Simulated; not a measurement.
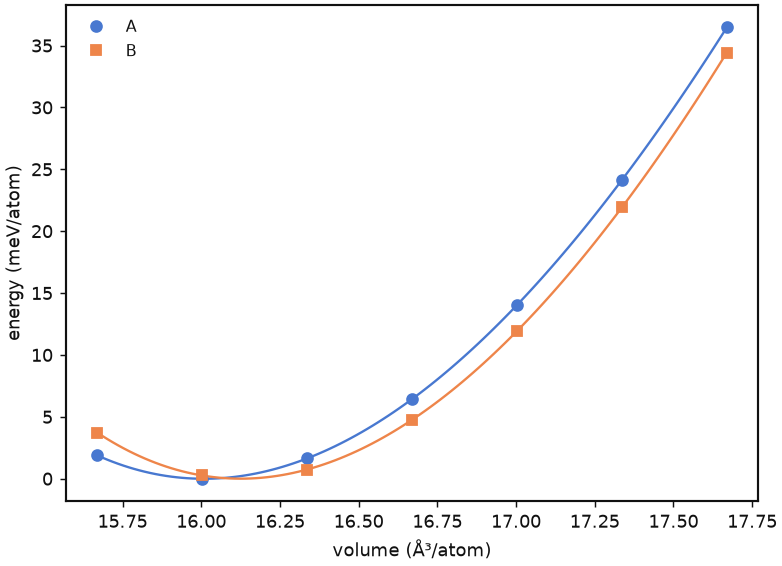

The figure compares two calculations of the energy against volume, each curve from its own zero. The first is for Al, space group P6_3/mmc (No. 194).

The cell holds 2 atoms.

How it was computed, with an electronic-structure code: all-electron LAPW DFT, no spin polarisation; energies at scaled volumes of the given cell, shape and fractions fixed, counted from the fit's minimum, third-order Birch-Murnaghan fit. Level: r2SCAN.

- k mesh: 11×11×6
- occupations: Fermi–Dirac
- smearing width: 0.05 eV
- potentials: all electron LAPW, scalar relativistic
- program settings: basis error eV/atom 0.001

In the second, the level changes from r2SCAN to LDA.

### Which of A and B is the second calculation, and what did the change do?

A. The equilibrium volume falls from 16.12 to 16.01 Å³/atom (−0.7 %) and the bulk modulus falls from 88.0 to 81.3 GPa (−7.6 %).

For both, limits of the calculation: the atomic fractions, and in a volume scan the shape, are frozen while scaling, which makes layered, chain and framework solids too stiff.

V0 and the bulk modulus come from third-order Birch–Murnaghan fits.

Wall-clock times with 2 atoms in the input: LDA equation of state, 30 s; r2SCAN equation of state, 36 s. They ran on one thread of Intel Xeon at 2.7 GHz. The times give a sense of scale, and aren't a controlled comparison. The hosts were shared, and the program was a development build.
